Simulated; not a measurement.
Start from this file.

```yaml
crystal:
  lattice:
    - [3.86348, 0.00000, 0.00000]
    - [-1.93174, 3.34587, 0.00000]
    - [0.00000, 0.00000, 6.34144]
  atoms:
    - { symbol: Al, position: [0.33333, 0.66667, 0.00007] }
    - { symbol: Al, position: [0.66667, 0.33333, 0.50007] }
    - { symbol: P, position: [0.33333, 0.66667, 0.37493] }
    - { symbol: P, position: [0.66667, 0.33333, 0.87493] }
```

**What would you see if this were drawn?**

The solid is AlP. Its lattice is primitive hexagonal, its space group P6_3mc (No. 186). Among the common structure types it is wurtzite. Counting shared atoms by their share gives 2 Al, 2 P, or 4 atoms. About every Al there are four P in a tetrahedral arrangement at 2.37 to 2.38 Å. Around each P lie four Al in a tetrahedral arrangement at 2.37 to 2.38 Å. The bonds build a three-dimensional framework.

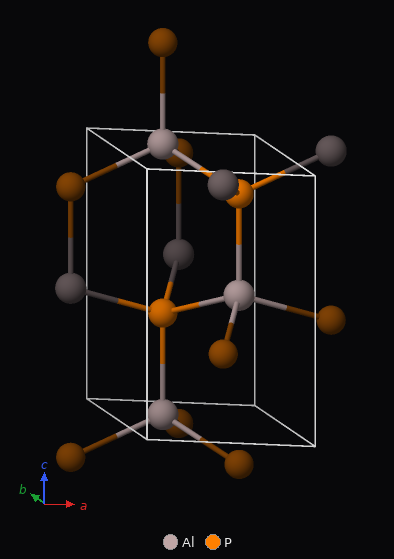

Structure drawing (ball-and-stick), viewed slightly off an axis. The conventional unit cell is outlined; an atom on or near a face, edge or corner is repeated at each equivalent position. Neighbours across the faces are drawn wherever a bond reaches them, in fainter colours.

Starting structure: a structure listed in the Materials Project. Earlier steps of the study may have refined or changed the cell and positions. It went into a calculation with the program.

Time and hardware: the PBEsol single point behind this (4 atoms in its input) took 2 s of wall time on one thread of Intel Xeon at 2.7 GHz, with a peak memory of 0.34 GiB. Launch command: `dft run input.yaml --threads 1 --pin off --max-ram 2560MiB --backend cpu --events-out ev --progress --plain --runs-dir out`. The host was shared, and the program was a development build.
